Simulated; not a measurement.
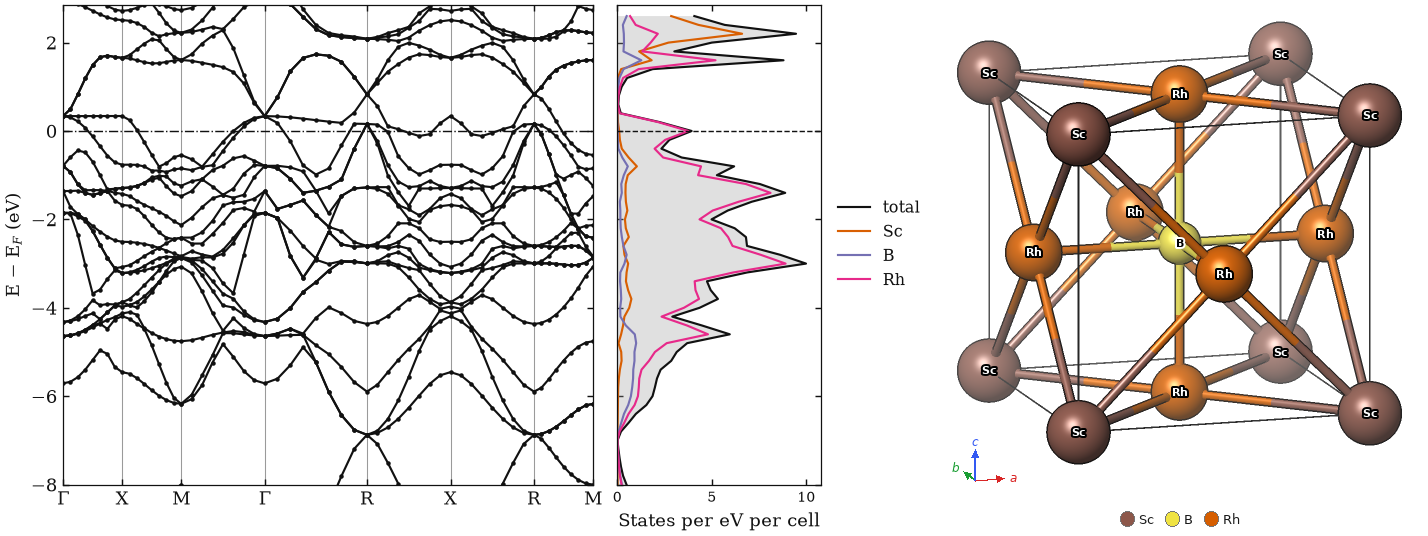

Band structure and density of states, beside the structure. Energies are counted from the Fermi level. The path runs straight from each named point to the next. The partial curves are projected on Löwdin-orthogonalised atomic shells.

Structure: ScBRh₃, space group Pm-3m, 5 atoms in the cell; a = 4.08 Å, b = 4.08 Å, c = 4.08 Å, α = 90.00°, β = 90.00°, γ = 90.00°.

Computed with an electronic-structure code: DFT, PBE, PAW with the program's default frozen-core files, scalar-relativistic, no spin polarisation, 8×8×8 k mesh.

Q: Is there a gap at the Fermi level?

A: A metal: 4 bands cross the Fermi level along this path.

Q: Which levels at Γ lie nearest to the Fermi level?

A: At Γ the nearest levels lie 0.79 eV below and 0.34 eV above the Fermi level.

Q: What is the density of states at the Fermi level?

A: The density of states at the Fermi level isn't well fixed here: it changes fast, and within 0.3 eV it runs from 1.2 to 3.9 per eV and cell.

The cell is at 6 GPa in this functional.

Run time: the run behind this (5 atoms in its input) took 19 s (wall time) on 2 threads (processor not recorded). The program was a development build.
